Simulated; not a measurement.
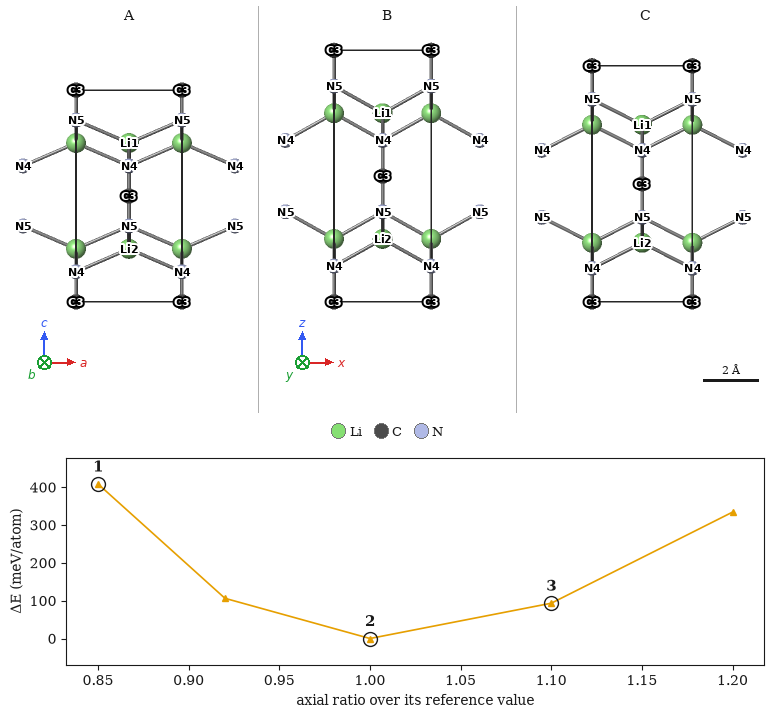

A crystal of Li2CN2 (I4/mmm): the ratio of the cell's length along z to its lengths across, counted as 1 for the reference, is changed at fixed volume (a c/a path), with the atoms kept at their fractional coordinates. x, y and z are the Cartesian axes of the input. The frames are shuffled; the numbered points of the plot belong to them. A ball-and-stick model of the conventional cell (2 times the calculation's cell), seen along the b axis. Lengths and directions refer to the drawn axes.

Theory: DFT PBEsol, scalar-relativistic, plane waves, PAW. (plane-wave cutoff 420 eV; k-point mesh 10 × 10 × 10; occupations gaussian; smearing width 0.05 eV; no spin polarisation). Energies (free energies at the smearing named) are counted from the cell as listed in its source, which wasn't relaxed.

### Which frame belongs to which numbered point?

Point 1 is frame A (the relative ratio 0.85, 408 meV/atom); 2 is frame C (the relative ratio 1.00, 0 meV/atom); 3 is frame B (the relative ratio 1.10, 93 meV/atom). Of the computed points the lowest is at the relative ratio 1.00, 0 meV/atom. The distortion keeps the space group I4/mmm. At the relative ratio 1.20 the cell of the drawing goes a 3.687 → 3.470 Å, b 3.687 → 3.470 Å, c 8.668 → 9.788 Å.

Timing: 5 of the runs behind this (PBEsol single point; inputs of 5 atoms) needed 3.9 to 4.8 s of wall time each (median 4.5 s), on one thread (processor not recorded). The program was a development build.
